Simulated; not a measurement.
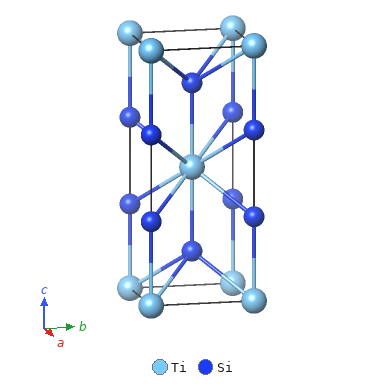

System: TiSi₂, space group Immm (No. 71). The picture shows the conventional cell.

Structure:
```cif
data_structure
_symmetry_space_group_name_H-M 'P 1'
_symmetry_Int_Tables_number 1
_cell_length_a 4.7794
_cell_length_b 4.7794
_cell_length_c 4.7794
_cell_angle_alpha 144.102
_cell_angle_beta 138.017
_cell_angle_gamma 56.400
_cell_volume 42.49
loop_
_atom_site_label
_atom_site_type_symbol
_atom_site_fract_x
_atom_site_fract_y
_atom_site_fract_z
_atom_site_occupancy
Ti1 Ti 0.00000 0.00000 0.00000 1
Si1 Si 0.67008 0.67008 0.00000 1
Si2 Si 0.32992 0.32992 0.00000 1
```

Method: plane-wave DFT, no spin polarisation; energies at scaled volumes of the given cell, shape and fractions fixed, counted from the fit's minimum, third-order Birch-Murnaghan fit. Level: r2SCAN.

```tsv
setting	value
k mesh	12×12×12
occupations	Fermi–Dirac
smearing width	0.05 eV
potentials	built-in PAW
wave cutoff	500 eV
density cutoff	2000 eV
```

Describe the result: the energy and pressure against volume. The volume takes the values 13.31, 13.60, 13.88, 14.16, 14.45, 14.73, 15.01 Å³/atom.

A third-order Birch–Murnaghan fit gives V0 = 13.93 Å³/atom, B0 = 147 GPa and B′ = 4.4. The energy is 13.44 meV/atom at volume 13.31 Å³/atom and 33.83 meV/atom at 15.01 Å³/atom; the lowest computed point is at volume 13.88 Å³/atom (0.07 meV/atom). The pressure falls from 7.31 GPa at volume 13.31 Å³/atom to −9.33 GPa at 15.01 Å³/atom, and changes sign near 13.93 Å³/atom.

```csv
volume (Å³/atom),energy (meV/atom),pressure (GPa)
13.31,13.44,7.31
13.60,3.75,3.72
13.88,0.07,0.50
14.16,1.78,-2.38
14.45,8.30,-4.95
14.73,19.14,-7.26
15.01,33.83,-9.33
```

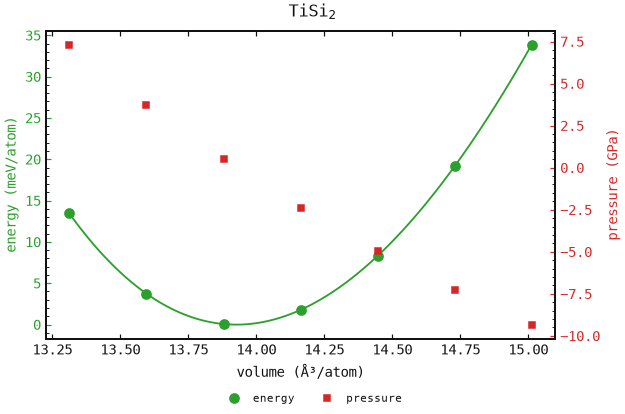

Limits of the calculation: the atomic fractions, and in a volume scan the shape, are frozen while scaling, which makes layered, chain and framework solids too stiff.

Run time: the r2SCAN equation of state behind this (3 atoms in its input) needed 90 s on 2 threads of Arm Neoverse V1. The host was shared with other jobs. The program was a development build.
